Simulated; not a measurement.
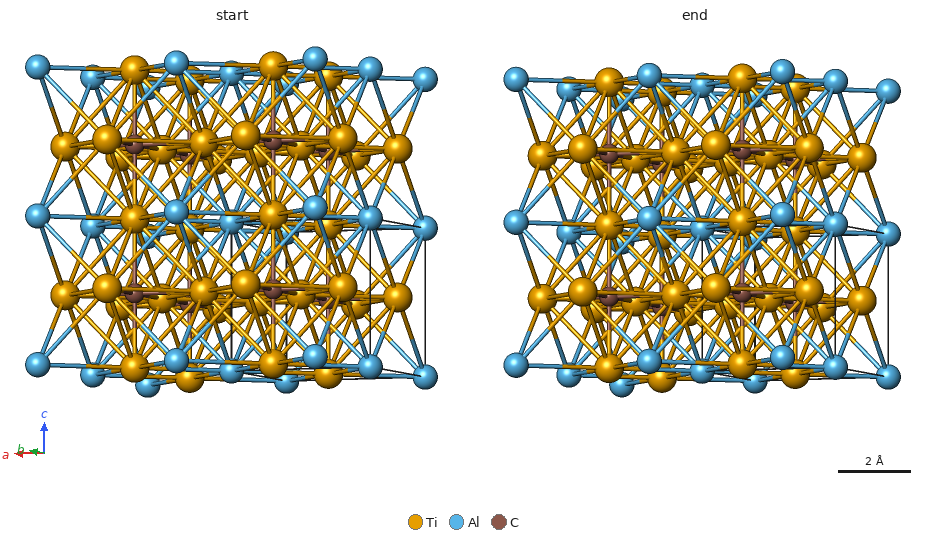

The structure of solid Ti$_{3}$AlC (set up in Pm-3m) before (left) and after (right) a relaxation, at one scale.

A ball-and-stick model of the cell of the calculation, repeated 2 × 2 × 2 with one cell outlined, seen from a free direction.

The run lets cell and atoms move.

Computed with Kohn-Sham DFT of a periodic cell, PBEsol, built-in PAW.

The input:
```yaml
crystal:
  lattice:
    - [4.16993733, 0.0, 0.0]
    - [0.0, 4.16993733, 0.0]
    - [0.0, 0.0, 4.16993733]
  atoms:
    - { symbol: Ti, position: [0.0, 0.5, 0.5] }
    - { symbol: Ti, position: [0.5, 0.0, 0.5] }
    - { symbol: Ti, position: [0.5, 0.5, 0.0] }
    - { symbol: Al, position: [0.0, 0.0, 0.0] }
    - { symbol: C, position: [0.5, 0.5, 0.5] }
hamiltonian:
  xc: pbesol
  pseudopotentials: { kind: paw }
kpoints:
  mp_grid: { grid: [5, 5, 5] }
scf:
  occupations: { method: fermi_dirac, width: 0.05 }
output:
  forces: true
  stress: true
  eigenvalues: true
relax:
  f_tol: 0.01
  max_steps: 40
  cell: { stress_tol: 0.05, p_target: 20.0 }
```

Run as
```bash
dft run input.yaml --threads 2 --pin off --max-ram 5632MiB --backend cpu --events-out ev --progress --plain --runs-dir out
```

> Summarise the run.

Over 4 accepted moves (6 points after the start) the energy rises by 74.8 meV per atom. With the target pressure of 20 GPa, the enthalpy E + pV changes by −132 meV per atom. All forces vanish by symmetry, so only the cell relaxes. The pressure goes from −3.29 to 20.00 GPa. The SCF was repeated twice at an unchanged geometry on a basis and grid sized afresh for the cell, which shifted the energy by 0.6 meV per atom at most. The atoms keep their places relative to the cell (all moves are under 0.005 Å). Cell: a = b = c 4.170 → 4.004 Å (−4.0 %). Volume −11.4 %. Among the contacts that change: Al–Ti 2.949 → 2.832 Å, Ti–Ti 2.949 → 2.832 Å, C–Ti 2.085 → 2.002 Å. The space group stays Pm-3m (No. 221). The run took 5.7 s on 2 threads of Arm Neoverse V2, with other jobs on the host, peak memory 0.34 GiB.
